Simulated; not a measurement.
The coordinates of a crystal:

```cif
data_structure
_symmetry_space_group_name_H-M 'P 1'
_symmetry_Int_Tables_number 1
_cell_length_a 6.2963
_cell_length_b 6.2963
_cell_length_c 6.2963
_cell_angle_alpha 90.000
_cell_angle_beta 90.000
_cell_angle_gamma 90.000
_cell_volume 249.60
loop_
_atom_site_label
_atom_site_type_symbol
_atom_site_fract_x
_atom_site_fract_y
_atom_site_fract_z
_atom_site_occupancy
Zn1 Zn 0.50000 0.50000 0.00000 1
Zn2 Zn 0.50000 0.00000 0.50000 1
Zn3 Zn 0.00000 0.50000 0.50000 1
Zn4 Zn 0.00000 0.00000 0.00000 1
Se1 Se 0.10944 0.89056 0.39056 1
Se2 Se 0.89056 0.39056 0.10944 1
Se3 Se 0.39056 0.10944 0.89056 1
Se4 Se 0.60944 0.60944 0.60944 1
Se5 Se 0.89056 0.10944 0.60944 1
Se6 Se 0.10944 0.60944 0.89056 1
Se7 Se 0.60944 0.89056 0.10944 1
Se8 Se 0.39056 0.39056 0.39056 1
```

Q: Interpret the file: composition, symmetry and coordination.

A: The material is ZnSe₂. The atoms follow space group Pa-3 (No. 205); the Bravais lattice is primitive cubic. This arrangement goes by the name pyrite. The cell has 12 atoms, namely 4 Zn, 8 Se. Zn is linked to six Se in an octahedral arrangement at 2.65 Å. Each Se has three Zn and one Se in a distorted tetrahedral arrangement (2.65 Å to Zn, 2.39 Å to Se). The bonds build a three-dimensional framework.

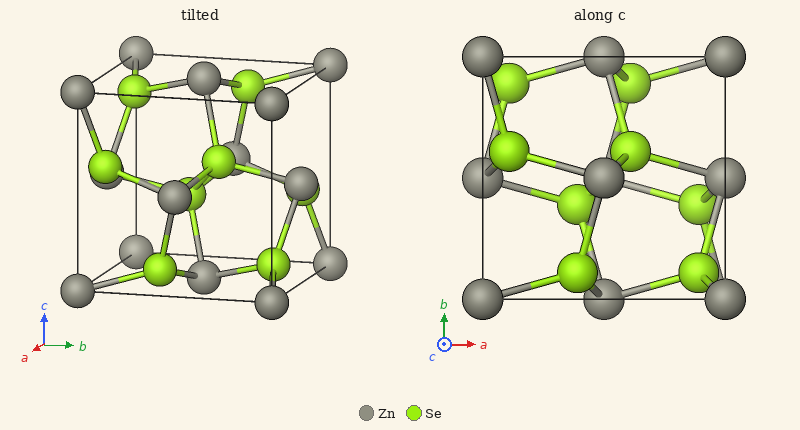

We look at a ball-and-stick model of the crystal slightly off an axis and along the c axis. The frame is the conventional unit cell; atoms at its boundary are shown with their periodic copies. Colours: zinc grey, selenium green.

Starting structure: a structure listed in the Materials Project. Earlier steps of the study may have refined or changed the cell and positions. It went into a calculation with the program.

Time and hardware: the run behind this (12 atoms in its input, 2 SCF iterations) took 2.1 min on 2 threads of AMD EPYC (Zen 3), with a peak memory of 0.78 GiB. Launch command: `dft run input.yaml --threads 2 --pin off --max-ram 5120MiB --backend cpu --events-out ev --progress --plain --runs-dir out`. The host was shared, so the time is rough. The program was a development build.
